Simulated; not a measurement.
Single-point calculation of AlAs

- system: AlAs (F-43m, 2 atoms in the cell)
- method: DFT, PBE, plane waves, PAW

The structure derives from an entry of the Crystallography Open Database.

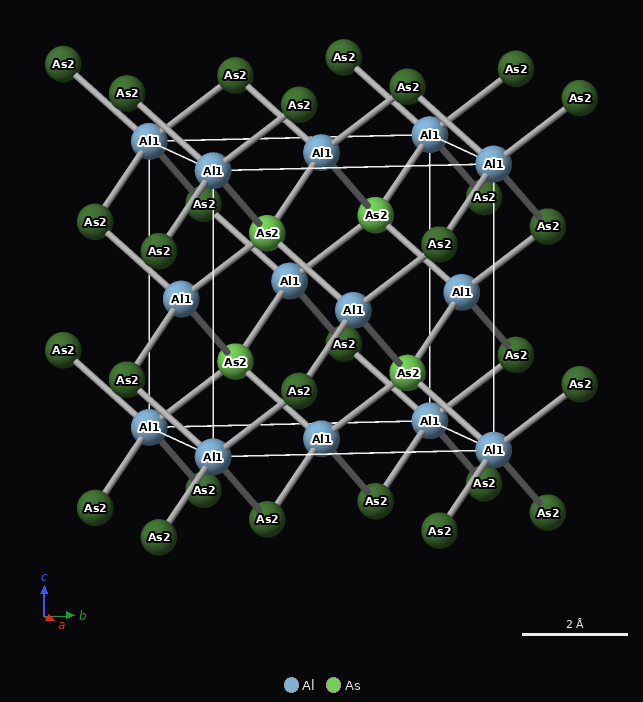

Figure 1. The input geometry (ball-and-stick view of the cell 4 times as large as that of the calculation, set on its symmetry axes, seen slightly off an axis; neighbours outside the cell are drawn fainter; atoms are numbered from 1 in the order of the input). Near neighbours in the crystal (not all of them lie inside the picture): Al has 4 As at 2.39 Å; As has 4 Al at 2.39 Å.

The input
```yaml
crystal:
  lattice:
    - [0.0, 2.7642066006, 2.7642066006]
    - [2.7642066006, 0.0, 2.7642066006]
    - [2.7642066006, 2.7642066006, 0.0]
  atoms:
    - { symbol: ALx, position: [0.0, 0.0, 0.0] }
    - { symbol: As, position: [0.75, 0.75, 0.75] }
basis:
  ecutwfc: 420
kpoints:
  mp_grid: { grid: [8, 8, 8] }
hamiltonian:
  xc: pbe
scf:
  occupations: { method: fixed }
  max_iter: 75
output:
  forces: true
  eigenvalues: true
  stress: true
```

Run as:
```bash
dft run input.yaml --threads 1 --pin off --max-ram 3072MiB --backend cpu --events-out ev --progress --plain --runs-dir out
```

What the program printed
```
Error: YAML parse error: error: line 7 column 17: `ALx` is not an element symbol (H … Og, case-exact)
 --> <input>:7:17
  |
5 |     - [2.7642066006, 2.7642066006, 0.0]
6 |   atoms:
7 |     - { symbol: ALx, position: [0.0, 0.0, 0.0] }
  |                 ^ `ALx` is not an element symbol (H … Og, case-exact)
8 |     - { symbol: As, position: [0.75, 0.75, 0.75] }
9 | basis:
  |
```

Outcome

- outcome: refused by the program
- space group (tolerance 0.01 Å): F-43m (216)
- hardware: 1 thread of Intel Xeon (Granite Rapids), 32 GiB of memory available, shared host

What went wrong

This input holds a deliberate fault: an unknown element (`crystal.atoms[0].symbol`). The program refused the input: “YAML parse error: error: line 7 column 17: `ALx` is not an element symbol (H … Og, case-exact) --> <input>:7:17 | 5 | - [2.7642066006, 2.7642066006, 0.0] 6 | atoms: 7 | - { symbol: ALx, position: [0.0, 0.0, 0.0] } | ^ `ALx` is not an element symbol (H … Og, case-exact) 8 | - { symbol: As, position: [0.75, 0.75, 0.75] …”

The run behind this (2 atoms in its input) lasted 0.02 s of wall time on one thread of Intel Xeon 6975P-C (Granite Rapids). The machine was shared, and the program was a development build.
